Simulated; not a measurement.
# Be2C (Fm-3m): equation of state with a fit in Python

Where is the equilibrium volume of Be2C (Fm-3m), and how stiff is it? The task is an equation of state with a fit, for Be2C (Fm-3m).

All numbers are computed with an electronic-structure code through its Python package. Level of theory: DFT PBE, plane waves, PAW.

**1. The system**

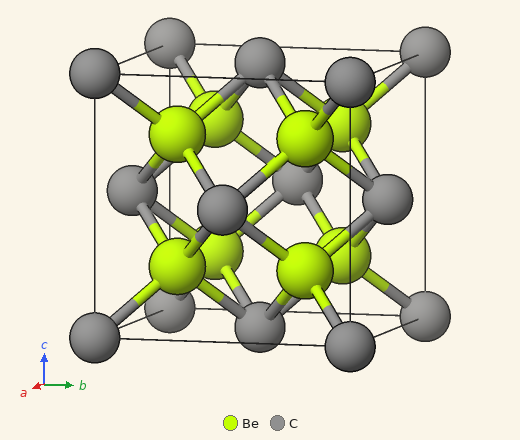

The structure that the script starts from, seen slightly off an axis (beryllium green, carbon grey). The cell is the conventional one. Atoms on cell faces are repeated.

No structure file is read: the coordinates are typed or built in the script.

**2. The script**

File eos.py:

```python
'''Energy against volume for Be2C, with a fit.'''

import warnings

import dft as az
import numpy as np

SETTINGS = {
    'tolerance': 1e-10,
    'smearing': 'Fixed',
    'kmesh': (8, 8, 8),
}

VECTORS = np.array([
    [0.0, 2.165, 2.165],
    [2.165, 0.0, 2.165],
    [2.165, 2.165, 0.0],
])
SITES = [
    ('Be', (0.25, 0.25, 0.25)),
    ('Be', (0.75, 0.75, 0.75)),
    ('C', (0.0, 0.0, 0.0)),
]


def make_crystal(cell):
    crystal = az.Crystal(lattice=az.Lattice.of(cell))
    for symbol, position in SITES:
        crystal = crystal.atom(symbol, position)
    return crystal


def main() -> None:
    warnings.simplefilter('ignore', az.DeckWarning)

    # scale the volume, keep shape and fractions
    volumes, energies = [], []
    for scale in np.linspace(0.94, 1.06, 7):
        cell = VECTORS * scale ** (1 / 3)
        job = (
            make_crystal(cell).calculation()
            .functional(az.Functional.PBE)
            .scf(tolerance=SETTINGS['tolerance'])
            .basis(41 * az.Ry)
            .occupations(SETTINGS['smearing'])
            .kpoints(*SETTINGS['kmesh'])
        )
        report = job.run().report
        volumes.append(abs(np.linalg.det(cell)) / len(SITES))
        energies.append(report['free_energy_ev'] / len(SITES))
        print(f'V = {volumes[-1]:8.4f} A^3/atom  F = {energies[-1]:.5f} eV/atom')

    # third-order Birch-Murnaghan: a cubic in V^(-2/3)
    x = np.array(volumes) ** (-2 / 3)
    poly = np.polynomial.Polynomial.fit(x, energies, 3).convert()
    roots = poly.deriv().roots()
    x0 = min((r.real for r in roots if abs(r.imag) < 1e-9 and poly.deriv(2)(r.real) > 0), key=lambda r: abs(r - x.mean()))
    v0 = x0 ** -1.5
    b0 = 4 / 9 * poly.deriv(2)(x0) * v0 ** (-7 / 3) * 160.21766
    b1 = 4 + 2 / 3 * x0 * poly.deriv(3)(x0) / poly.deriv(2)(x0)
    print(f'V0 = {v0:.4f} A^3/atom, B0 = {b0:.1f} GPa, dB/dP = {b1:.2f}')


if __name__ == '__main__':
    main()
```

**3. What the engine is handed**

The engine receives this input (first run):

```yaml
crystal:
  lattice:
    - [0.0, 2.1208039253691906, 2.1208039253691906]
    - [2.1208039253691906, 0.0, 2.1208039253691906]
    - [2.1208039253691906, 2.1208039253691906, 0.0]
  atoms:
    - { symbol: Be, position: [0.25, 0.25, 0.25] }
    - { symbol: Be, position: [0.75, 0.75, 0.75] }
    - { symbol: C, position: [0.0, 0.0, 0.0] }
basis:
  ecutwfc: 557.833418042754
kpoints:
  mp_grid:
    grid: [8, 8, 8]
hamiltonian:
  xc: pbe
scf:
  convergence:
    dr2_threshold: 1.0e-10
  occupations:
    method: fixed
```

**4. The run**

Started as:

```bash
python eos.py
```

The program printed:

```text
V =   6.3593 A^3/atom  F = -145.70873 eV/atom
V =   6.4946 A^3/atom  F = -145.71808 eV/atom
V =   6.6299 A^3/atom  F = -145.72336 eV/atom
V =   6.7652 A^3/atom  F = -145.72492 eV/atom
V =   6.9005 A^3/atom  F = -145.72308 eV/atom
V =   7.0358 A^3/atom  F = -145.71813 eV/atom
V =   7.1711 A^3/atom  F = -145.71033 eV/atom
V0 = 6.7577 A^3/atom, B0 = 202.0 GPa, dB/dP = 3.46
```

Run time: 3 s. Hardware: 1 thread of Arm Neoverse V2, shared host; peak memory 0.31 GiB.

**5. What changed from run to run**

The engine's inputs for some of the other runs:

Run 3, against run 1:

```diff
@@ -3,3 +3,3 @@
-    - [0.0, 2.1208039253691906, 2.1208039253691906]
-    - [2.1208039253691906, 0.0, 2.1208039253691906]
-    - [2.1208039253691906, 2.1208039253691906, 0.0]
+    - [0.0, 2.1504693608411167, 2.1504693608411167]
+    - [2.1504693608411167, 0.0, 2.1504693608411167]
+    - [2.1504693608411167, 2.1504693608411167, 0.0]
```

Run 4, against run 1:

```diff
@@ -3,3 +3,3 @@
-    - [0.0, 2.1208039253691906, 2.1208039253691906]
-    - [2.1208039253691906, 0.0, 2.1208039253691906]
-    - [2.1208039253691906, 2.1208039253691906, 0.0]
+    - [0.0, 2.165, 2.165]
+    - [2.165, 0.0, 2.165]
+    - [2.165, 2.165, 0.0]
```

Run 6, against run 1:

```diff
@@ -3,3 +3,3 @@
-    - [0.0, 2.1208039253691906, 2.1208039253691906]
-    - [2.1208039253691906, 0.0, 2.1208039253691906]
-    - [2.1208039253691906, 2.1208039253691906, 0.0]
+    - [0.0, 2.1934901092706838, 2.1934901092706838]
+    - [2.1934901092706838, 0.0, 2.1934901092706838]
+    - [2.1934901092706838, 2.1934901092706838, 0.0]
```

**6. The engine's runs**

One row for each of the 7 runs:

| run | volume (Å³/atom) | energy from run 4 (meV/atom) | gap on the mesh (eV) | SCF cycles | CPU time (s) |
| --- | --- | --- | --- | --- | --- |
| 1 | 6.359 | 16.19 | 1.20 | 6 | 0.39 |
| 2 | 6.495 | 6.84 | 1.19 | 6 | 0.32 |
| 3 | 6.630 | 1.56 | 1.18 | 6 | 0.32 |
| 4 | 6.765 | 0.00 | 1.17 | 6 | 0.32 |
| 5 | 6.901 | 1.84 | 1.16 | 7 | 0.33 |
| 6 | 7.036 | 6.79 | 1.15 | 6 | 0.31 |
| 7 | 7.171 | 14.59 | 1.14 | 7 | 0.37 |

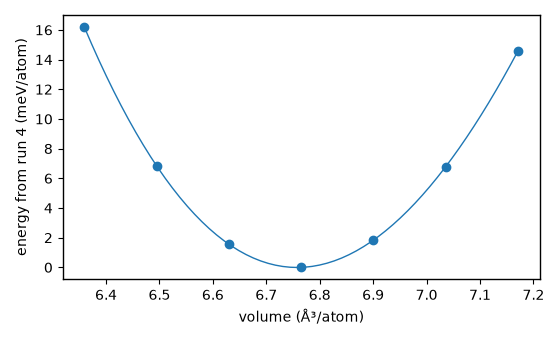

Energy against volume; the line is a third-order Birch-Murnaghan fit.

**7. Outcome**

| quantity | value |
| --- | --- |
| runs compared | 7 |
| range of energy | 16.19 meV/atom |
| lowest point, volume (Å³/atom) | 6.765 |
| equilibrium volume (fit) | 6.76 Å³/atom |
| bulk modulus (fit) | 202 GPa |

A third-order Birch-Murnaghan fit through the 7 points has its minimum at 6.76 Å³ an atom, 0.1 % below the typed cell, with a bulk modulus of 202 GPa and dB/dP = 3.5. From that minimum the energy rises by 16.2 meV an atom on the compressed side and 14.6 meV on the expanded side. Notes:
- The gap is that of the mesh's points.
